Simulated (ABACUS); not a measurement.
**Band-structure run of AlN**

System: AlN (P6₃mc, 4 atoms in the cell).
Method: Kohn-Sham DFT of a periodic cell, LDA, PseudoDojo NC SR 0.4.1 LDA stringent, no spin polarisation (ABACUS 3.10.1).

The structure derives from an entry of the Crystallography Open Database. It belongs to a series of runs on one base structure; here: bands on the converged density.

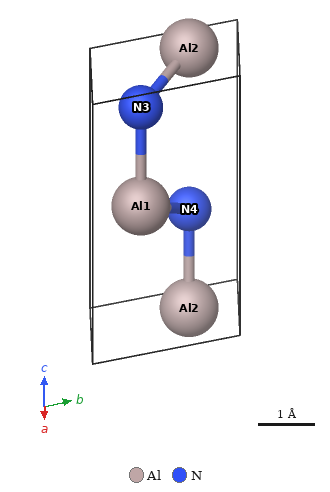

Fig. 1: The structure (ball-and-stick view of the cell of the calculation, seen at an oblique angle; atoms are numbered from 1 in the order of the input).

### Input
```
INPUT_PARAMETERS
suffix              AlN
calculation         nscf
basis_type          pw
pseudo_dir          ./
symmetry            -1
dft_functional      pz
ecutwfc             84.0
pseudo_rcut         10
nspin               1
nbands              18
ks_solver           dav
smearing_method     fd
smearing_sigma      0.00367493
scf_thr             1e-08
scf_nmax            100
mixing_type         broyden
mixing_beta         0.7
init_chg            file
pw_diag_thr         1e-07
out_band            1
kpar                4
```

### File STRU
```
ATOMIC_SPECIES
Al 26.9815 Al.upf
N 14.0070 N.upf

LATTICE_CONSTANT
1.8897261246

LATTICE_VECTORS
3.1130000000 0.0000000000 0.0000000000
-1.5565000000 2.6959370820 0.0000000000
0.0000000000 0.0000000000 4.9810000000

ATOMIC_POSITIONS
Direct

Al
0.0
2
0.6666666667 0.3333333333 0.5000000000 1 1 1
0.3333333333 0.6666666667 0.0000000000 1 1 1

N
0.0
2
0.6666666667 0.3333333333 0.8800000000 1 1 1
0.3333333333 0.6666666667 0.3800000000 1 1 1
```

### File KPT
```
K_POINTS
12
Line
0.00000000 0.00000000 0.00000000 10 // G
0.50000000 0.00000000 0.00000000 10 // M
0.33333333 0.33333333 0.00000000 10 // K
0.00000000 0.00000000 0.00000000 10 // G
0.00000000 0.00000000 0.50000000 10 // A
0.50000000 0.00000000 0.50000000 10 // L
0.33333333 0.33333333 0.50000000 10 // H
0.00000000 0.00000000 0.50000000 1 // A
0.50000000 0.00000000 0.50000000 10 // L
0.50000000 0.00000000 0.00000000 1 // M
0.33333333 0.33333333 0.00000000 10 // K
0.33333333 0.33333333 0.50000000 1 // H
```

Run on 4 threads of Intel Xeon @ 2.50GHz (Skylake/Cascade Lake), 16 GiB of memory available, shared host.

Launched with:
```bash
OMP_NUM_THREADS=1 mpirun -np 4 abacus > log
```

### Output
```
ABACUS v3.10.1

               Atomic-orbital Based Ab-initio Computation at UStc

 ------------------------------------------------------------------------------------

 READING GENERAL INFORMATION
                           global_out_dir = OUT.AlN/
                           global_in_card = INPUT
                               pseudo_dir = ./
                              orbital_dir =
                                    DSIZE = 4
                                    GSIZE = 1

 READING UNITCELL INFORMATION
                                    ntype = 2
                  lattice constant (Bohr) = 1.88973
              lattice constant (Angstrom) = 1

 READING ATOM TYPE 1
                               atom label = Al
                      L=0, number of zeta = 1
                      L=1, number of zeta = 1
                      L=2, number of zeta = 1
             number of atom for this type = 2

 READING ATOM TYPE 2
                               atom label = N
                      L=0, number of zeta = 1
                      L=1, number of zeta = 1
                      L=2, number of zeta = 1
             number of atom for this type = 2

                        TOTAL ATOM NUMBER = 4
DIRECT COORDINATES
    atom                   x                   y                   z     mag                  vx                  vy                  vz
taud_Al1            0.6666666667        0.3333333333        0.5000000000  0.0000        0.0000000000        0.0000000000        0.0000000000
taud_Al2            0.3333333333        0.6666666667        0.0000000000  0.0000        0.0000000000        0.0000000000        0.0000000000
taud_N1            0.6666666667        0.3333333333        0.8800000000  0.0000        0.0000000000        0.0000000000        0.0000000000
taud_N2            0.3333333333        0.6666666667        0.3800000000  0.0000        0.0000000000        0.0000000000        0.0000000000

                          Volume (Bohr^3) = 282.099
                             Volume (A^3) = 41.8028

 Lattice vectors: (Cartesian coordinate: in unit of a_0)
               +3.113                  +0                  +0
              -1.5565            +2.69594                  +0
                   +0                  +0              +4.981
 Reciprocal vectors: (Cartesian coordinate: in unit of 2 pi/a_0)
            +0.321234           +0.185464                  -0
                   -0           +0.370929                  -0
                   +0                  -0           +0.200763
 The esolver type has been set to : ksdft_pw

                PAO radial cut off (Bohr) = 10

 Read in pseudopotential file is Al.upf
                     pseudopotential type = NC
          exchange-correlation functional = SLAPWNOGXNOGC
                 nonlocal core correction = 1
                        valence electrons = 3
                                     lmax = 2
                           number of zeta = 2
                     number of projectors = 6
                           L of projector = 0
                           L of projector = 0
                           L of projector = 1
                           L of projector = 1
                           L of projector = 2
                           L of projector = 2
 XC functional updated to : pz
          exchange-correlation functional = PZ
                PAO radial cut off (Bohr) = 10

 Read in pseudopotential file is N.upf
                     pseudopotential type = NC
          exchange-correlation functional = SLAPWNOGXNOGC
                 nonlocal core correction = 1
                        valence electrons = 5
                                     lmax = 1
                           number of zeta = 2
                     number of projectors = 4
                           L of projector = 0
                           L of projector = 0
                           L of projector = 1
                           L of projector = 1
 XC functional updated to : pz
          exchange-correlation functional = PZ
     initial pseudo atomic orbital number = 16

 SETUP THE ELECTRONS NUMBER
            electron number of element Al = 3
      total electron number of element Al = 6
             electron number of element N = 5
       total electron number of element N = 10
            AUTOSET number of electrons:  = 16
                           occupied bands = 8
                                   NBANDS = 18
                                   NLOCAL = 36

 SETUP THE PLANE WAVE BASIS
 energy cutoff for charge/potential (unit:Ry) = 336
            fft grid for charge/potential = [ 36, 36, 60 ]
                        fft grid division = [ 1, 1, 1 ]
        big fft grid for charge/potential = [ 36, 36, 60 ]
                                     nbxx = 77760
                                     nrxx = 77760

 SETUP PLANE WAVES FOR CHARGE/POTENTIAL
                    number of plane waves = 29383
                         number of sticks = 805

 PARALLEL PW FOR CHARGE/POTENTIAL
     PROC   COLUMNS(POT)             PW
        1            805          29383
 --------------- sum -------------------
        1            805          29383
                            number of |g| = 1419
                                  max |g| = 30.3774
                                  min |g| = 0

----------- Double Check Mixing Parameters Begin ------------
mixing_type: broyden
mixing_beta: 0.7
mixing_gg0: 1
mixing_gg0_min: 0.1
mixing_ndim: 8
----------- Double Check Mixing Parameters End ------------

 SETUP K-POINTS
                                    nspin = 1
                                   nkstot = 93
K-POINTS DIRECT COORDINATES
 KPOINTS    DIRECT_X    DIRECT_Y    DIRECT_Z  WEIGHT
       1  0.00000000  0.00000000  0.00000000  1.0000
       2  0.05000000  0.00000000  0.00000000  1.0000
       3  0.10000000  0.00000000  0.00000000  1.0000
       4  0.15000000  0.00000000  0.00000000  1.0000
       5  0.20000000  0.00000000  0.00000000  1.0000
       6  0.25000000  0.00000000  0.00000000  1.0000
       7  0.30000000  0.00000000  0.00000000  1.0000
       8  0.35000000  0.00000000  0.00000000  1.0000
       9  0.40000000  0.00000000  0.00000000  1.0000
      10  0.45000000  0.00000000  0.00000000  1.0000
      11  0.50000000  0.00000000  0.00000000  1.0000
      12  0.48333333  0.03333333  0.00000000  1.0000
      13  0.46666667  0.06666667  0.00000000  1.0000
      14  0.45000000  0.10000000  0.00000000  1.0000
      15  0.43333333  0.13333333  0.00000000  1.0000
      16  0.41666666  0.16666666  0.00000000  1.0000
      17  0.40000000  0.20000000  0.00000000  1.0000
      18  0.38333333  0.23333333  0.00000000  1.0000
      19  0.36666666  0.26666666  0.00000000  1.0000
      20  0.35000000  0.30000000  0.00000000  1.0000
      21  0.33333333  0.33333333  0.00000000  1.0000
      22  0.30000000  0.30000000  0.00000000  1.0000
      23  0.26666666  0.26666666  0.00000000  1.0000
      24  0.23333333  0.23333333  0.00000000  1.0000
      25  0.20000000  0.20000000  0.00000000  1.0000
      26  0.16666666  0.16666666  0.00000000  1.0000
      27  0.13333333  0.13333333  0.00000000  1.0000
      28  0.10000000  0.10000000  0.00000000  1.0000
      29  0.06666667  0.06666667  0.00000000  1.0000
      30  0.03333333  0.03333333  0.00000000  1.0000
[... 63 further k points ...]

           k-point number in this process = 24
       minimum distributed K point number = 23

[... K-POINTS CARTESIAN COORDINATES: 24 rows ...]

[... K-POINTS DIRECT COORDINATES: 24 rows ...]

 SETUP PLANE WAVES FOR WAVE FUNCTIONS
     energy cutoff for wavefunc (unit:Ry) = 84
              fft grid for wave functions = [ 36, 36, 60 ]
                    number of plane waves = 4601
                         number of sticks = 241

 PARALLEL PW FOR WAVE FUNCTIONS
     PROC   COLUMNS(POT)             PW
        1            241           4601
 --------------- sum -------------------
        1            241           4601

 SETUP NONLOCAL PSEUDOPOTENTIALS IN PLANE WAVE BASIS
 Al non-local projectors:
 projector 1 L=0
 projector 2 L=0
 projector 3 L=1
 projector 4 L=1
 projector 5 L=2
 projector 6 L=2
 N non-local projectors:
 projector 1 L=0
 projector 2 L=0
 projector 3 L=1
 projector 4 L=1
      TOTAL NUMBER OF NONLOCAL PROJECTORS = 52

 Init Non-Local PseudoPotential table :
 Init Non-Local-Pseudopotential done.

                                     npwx = 3693

 Make real space PAO into reciprocal space.
       max mesh points in Pseudopotential = 1001
     dq(describe PAO in reciprocal space) = 0.01
                                    max q = 1104

 number of pseudo atomic orbitals for Al is 2
WARNING: norm of atomic wavefunction # 1 of atomic type Al is 0.99999, renormalized
WARNING: norm of atomic wavefunction # 2 of atomic type Al is 0.998923, renormalized

 number of pseudo atomic orbitals for N is 2
WARNING: norm of atomic wavefunction # 2 of atomic type N is 0.999999, renormalized

 -------------------------------------------
 NONSELF-CONSISTENT
 -------------------------------------------
                                 init_chg = file
 try to read charge from file
 Read in the charge density: OUT.AlN//AlN-CHARGE-DENSITY.restart

 PW ALGORITHM --------------- ION=   1  ELEC=   1--------------------------------
 k(1/93) Iter steps (avg)=15 threshold=1e-07
 k(2/93) Iter steps (avg)=16 threshold=1e-07
 k(3/93) Iter steps (avg)=16 threshold=1e-07
 k(4/93) Iter steps (avg)=14 threshold=1e-07
 k(5/93) Iter steps (avg)=16 threshold=1e-07
 k(6/93) Iter steps (avg)=16 threshold=1e-07
 k(7/93) Iter steps (avg)=15 threshold=1e-07
 k(8/93) Iter steps (avg)=16 threshold=1e-07
 k(9/93) Iter steps (avg)=20 threshold=1e-07
 k(10/93) Iter steps (avg)=17 threshold=1e-07
 k(11/93) Iter steps (avg)=18 threshold=1e-07
 k(12/93) Iter steps (avg)=18 threshold=1e-07
 k(13/93) Iter steps (avg)=17 threshold=1e-07
 k(14/93) Iter steps (avg)=19 threshold=1e-07
 k(15/93) Iter steps (avg)=18 threshold=1e-07
 k(16/93) Iter steps (avg)=18 threshold=1e-07
 k(17/93) Iter steps (avg)=17 threshold=1e-07
 k(18/93) Iter steps (avg)=17 threshold=1e-07
 k(19/93) Iter steps (avg)=17 threshold=1e-07
 k(20/93) Iter steps (avg)=18 threshold=1e-07
 k(21/93) Iter steps (avg)=17 threshold=1e-07
 k(22/93) Iter steps (avg)=14 threshold=1e-07
 k(23/93) Iter steps (avg)=13 threshold=1e-07
 k(24/93) Iter steps (avg)=12 threshold=1e-07
[... levels at 24 k points of this process ...]

 Density error is 0.00000000000
                          Error Threshold = 1.00000000000e-07
----------------------------------------------------------
     Energy           Rydberg                 eV
----------------------------------------------------------
 E_KohnSham     -51.3220244630       -698.2719655926
 E_KS(sigma->0) -51.3220244630       -698.2719655926
 E_Harris       -51.3220244630       -698.2719655926
 E_band         1.9432529628         26.4393129491
 E_one_elec     -2.0780080993        -28.2727506401
 E_Hartree      11.2256440895        152.7327233378
 E_xc           -16.9832121689       -231.0684558400
 E_Ewald        -43.4864482844       -591.6634824502
 E_entropy(-TS) -0.0000000000        -0.0000000000
 E_descf        0.0000000000         0.0000000000
 E_exx          0.0000000000         0.0000000000
 E_Fermi        0.6294797218         8.5645109913
----------------------------------------------------------

 charge density convergence is achieved
 final etot is -698.27196559 eV
 EFERMI = 8.5645109913 eV

 STATE ENERGY(eV) AND OCCUPATIONS    NSPIN == 1
 1/24 kpoint (Cartesian) = 0.0000 0.0000 0.0000 (3693 pws)
       1       -8.19646      0.0215054
       2       -5.97173      0.0215054
       3       0.765635      0.0215054
       4        5.95555      0.0215054
       5        5.95555      0.0215054
       6        6.61439      0.0215054
       7        6.61439      0.0215054
       8        6.79280      0.0215054
       9        11.0450    6.12870e-24
      10        13.3511    5.71547e-44
      11        17.2607    6.28940e-78
      12        17.7838    1.79792e-82
      13        17.7838    1.79792e-82
      14        19.7324        0.00000
      15        19.7606        0.00000
      16        19.7606        0.00000
      17        21.1720        0.00000
      18        21.1720        0.00000

 2/24 kpoint (Cartesian) = 0.016062 0.0092732 0.0000 (3679 pws)
       1       -8.16379      0.0215054
       2       -5.95282      0.0215054
       3       0.803774      0.0215054
       4        5.79989      0.0215054
       5        5.91060      0.0215054
       6        6.45472      0.0215054
       7        6.61078      0.0215054
       8        6.78047      0.0215054
       9        11.2037    2.56593e-25
      10        13.4906    3.50950e-45
      11        17.1295    8.67080e-77
      12        17.5420    2.26692e-80
      13        17.8759    2.85258e-83
      14        19.6330        0.00000
      15        19.7824        0.00000
      16        19.8003        0.00000
      17        20.6291        0.00000
      18        21.0063        0.00000

 3/24 kpoint (Cartesian) = 0.032123 0.018546 0.0000 (3671 pws)
       1       -8.06675      0.0215054
       2       -5.89780      0.0215054
       3       0.917513      0.0215054
       4        5.36919      0.0215054
       5        5.78941      0.0215054
       6        6.05129      0.0215054
       7        6.59318      0.0215054
       8        6.73660      0.0215054
       9        11.6063    8.16458e-29
      10        13.8548    2.40856e-48
      11        16.7420    2.01064e-73
      12        17.0028    1.09218e-75
      13        18.1434    1.35336e-85
      14        19.3372        0.00000
      15        19.7329        0.00000
      16        19.8118        0.00000
      17        20.2541        0.00000
      18        20.7831        0.00000

 4/24 kpoint (Cartesian) = 0.048185 0.027820 0.0000 (3667 pws)
       1       -7.90823      0.0215054
       2       -5.81196      0.0215054
       3        1.10475      0.0215054
       4        4.75353      0.0215054
       5        5.52166      0.0215054
       6        5.62002      0.0215054
       7        6.55243      0.0215054
       8        6.65578      0.0215054
       9        12.1151    3.10666e-33
      10        14.2839    4.51161e-52
      11        16.1054    6.80803e-68
      12        16.5285    1.44045e-71
      13        18.5500    3.98048e-89
      14        19.0494        0.00000
      15        19.2289        0.00000
      16        19.5689        0.00000
      17        20.4458        0.00000
      18        20.9362        0.00000

 5/24 kpoint (Cartesian) = 0.064247 0.037093 0.0000 (3667 pws)
       1       -7.69350      0.0215054
       2       -5.70461      0.0215054
       3        1.36162      0.0215054
       4        4.05197      0.0215054
       5        4.94302      0.0215054
       6        5.42910      0.0215054
       7        6.48829      0.0215054
       8        6.53025      0.0215054
       9        12.6063    1.68431e-37
      10        14.4963    6.45226e-54
      11        15.3672    1.75954e-61
      12        16.4062    1.66182e-70
      13        18.6847        0.00000
      14        18.8482        0.00000
      15        18.8487        0.00000
      16        19.4123        0.00000
      17        20.8252        0.00000
      18        21.4082        0.00000

 6/24 kpoint (Cartesian) = 0.080308 0.046366 0.0000 (3659 pws)
       1       -7.43080      0.0215054
       2       -5.58963      0.0215054
       3        1.68189      0.0215054
       4        3.34271      0.0215054
       5        4.36306      0.0215054
       6        5.23784      0.0215054
       7        6.35052      0.0215054
       8        6.40841      0.0215054
       9        12.9504    1.72611e-40
      10        14.3035    3.04818e-52
      11        14.7649    2.99540e-56
      12        16.6817    6.72568e-73
      13        18.3041    5.43450e-87
      14        18.5747        0.00000
      15        18.7320        0.00000
      16        19.9216        0.00000
      17        21.2525        0.00000
      18        22.0507        0.00000

[... levels at 18 further k points ...]

 --------------------------------------------
 !FINAL_ETOT_IS -698.2719655925945 eV
 --------------------------------------------

 Output bands in file: OUT.AlN/BANDS_1.dat
```

### Summary

| quantity | value |
| --- | --- |
| outcome | converged |
| space group (tolerance 0.01 Å) | P6₃mc (186) |
| electrons treated | 16 |
| Fermi energy of the self-consistent step | 8.564 eV |
| gap on the band path | 4.25 eV |
| wall time | 14 s (CPU time 55 s) |
| peak memory | 0.4 GiB |
